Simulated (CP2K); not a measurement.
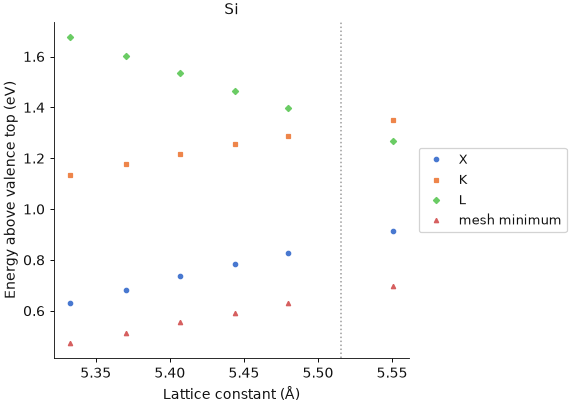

Lowest conduction level at each named k point, counted from the valence-band top at Γ, and the lowest one over the whole k mesh (the mesh minimum, which lies off these points). One run is left out (dotted line).

System: diamond-type Si, space group Fd-3m (No. 227), 2 atoms in the primitive cell. The cell is scaled uniformly. CP2K 2026.2; PBEsol, POTENTIAL_UZH Si GTH-PBE-q4; TZVP-MOLOPT-PBE-GTH basis, no spin polarisation, no spin-orbit coupling, 8×8×8 k mesh.

```
       cell  X (eV)  K (eV)  L (eV)  mesh minimum (eV)
a = 5.333 Å    0.63    1.14    1.68               0.47
a = 5.370 Å    0.68    1.18    1.60               0.51
a = 5.407 Å    0.73    1.22    1.53               0.55
a = 5.444 Å    0.78    1.25    1.46               0.59
a = 5.480 Å    0.83    1.29    1.40               0.63
a = 5.550 Å    0.91    1.35    1.27               0.70
```

### Fill in the row for a = 5.515 Å.

Fits through the other points against the logarithm of the volume give 0.87 eV at X, 1.32 eV at K, 1.33 eV at L and 0.66 eV at the mesh minimum (straight lines). The run itself gives 0.87, 1.32, 1.33 and 0.66 eV, within 0.01 eV of the estimates.

### What are the deformation potentials dE/d ln V?

Straight lines against ln V have slopes of +2.4 eV at X, +1.8 eV at K, −3.4 eV at L and +1.9 eV at the mesh minimum.

The potentials were made for another functional. The basis of atomic orbitals isn't converged, which shifts gaps and empty levels. LDA, GGA and most meta-GGA functionals understate gaps.

Timing: 7 timed runs behind this (PBEsol single point; inputs of 2 atoms) needed 26 to 31 s of wall time each (median 28 s), on one thread of Arm Neoverse V2. Launch command of the longest: `OMP_NUM_THREADS=1 cp2k.psmp -i si_eos.inp -o si_eos.out`. The hosts were shared with other jobs, which can slow a run.
